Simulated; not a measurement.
HfO₂

Input file:

```
crystal:
  lattice:
    - [4.81353299, 0.0, 0.0]
    - [0.0, 4.81353299, 0.0]
    - [0.0, 0.0, 3.20541541]
  atoms:
    - { symbol: Hf, position: [0.0, 0.0, 0.0] }
    - { symbol: Hf, position: [0.5, 0.5, 0.5] }
    - { symbol: O, position: [0.19495512, 0.80504488, 0.5] }
    - { symbol: O, position: [0.30504488, 0.30504488, 0.0] }
    - { symbol: O, position: [0.69495512, 0.69495512, 0.0] }
    - { symbol: O, position: [0.80504488, 0.19495512, 0.5] }
basis:
  ecutwfc: 420
kpoints:
  mp_grid: { grid: [6, 6, 8] }
hamiltonian:
  xc: pbesol
scf:
  occupations: { method: gaussian, width: 0.02 }
output:
  forces: true
  stress: true
  eigenvalues: true
  write_density: true
  write_potential: true
  elf: true
  volumetric_format: npy
relax:
  adjacent_minimum: "off"
  f_tol: 0.005
  max_steps: 80
  cell: { stress_tol: 0.05 }
```

Run with:

```sh
dft run input.yaml --threads 4 --pin off --max-ram 11264MiB --backend cpu --events-out ev --progress --plain --runs-dir out
```

Below, planes, directions and counts refer to the conventional cell (a = 4.83 Å, b = 4.83 Å, c = 3.21 Å, α = 90.00°, β = 90.00°, γ = 90.00°).

The fields are those of the relaxed geometry.

Space group P4₂/mnm; a cell that goes back to a database of computed crystals (as listed there, or changed since), not necessarily the ambient phase.

All numbers below come from DFT PBEsol, scalar-relativistic, plane waves, PAW.

> What can the converged valence pseudo-density and electron localisation function tell about the bonding?

Hf–O (2.09 Å): ρ is about 0.77 e/Å³ halfway; the ELF peaks at about 0.80 in the valence shell of O, 0.6 Å from its nucleus, and drops to about 0.20 between the two atoms (no localised pair shows between them).
Hf–Hf (3.21 Å): ρ at the midpoint is about 0.22 e/Å³; the ELF is about 0.10 at the midpoint (no localised pair shows between them).

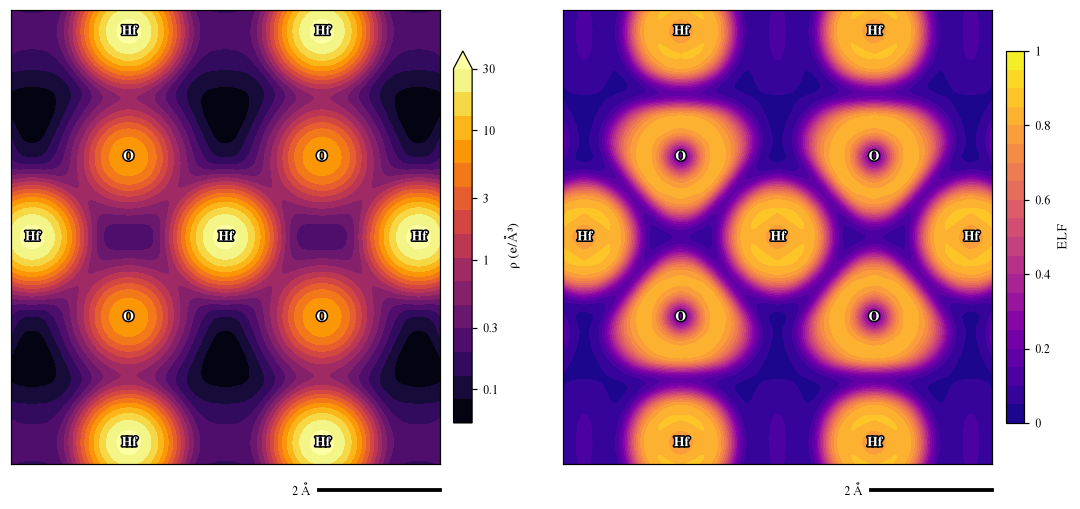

Computed valence pseudo-density and electron localisation function on the (110) plane of the conventional cell, in this order. 

Core electrons are frozen (PAW), and the valence fields are smoothed inside the atomic spheres.

Run time: a run of the PBEsol cell relaxation behind this (6 atoms in its input) took 8.1 s (wall time) on 4 threads of AMD EPYC 9R45 (Zen 5), with a peak memory of 0.57 GiB. The host was shared, so the time is rough. The program was a development build.
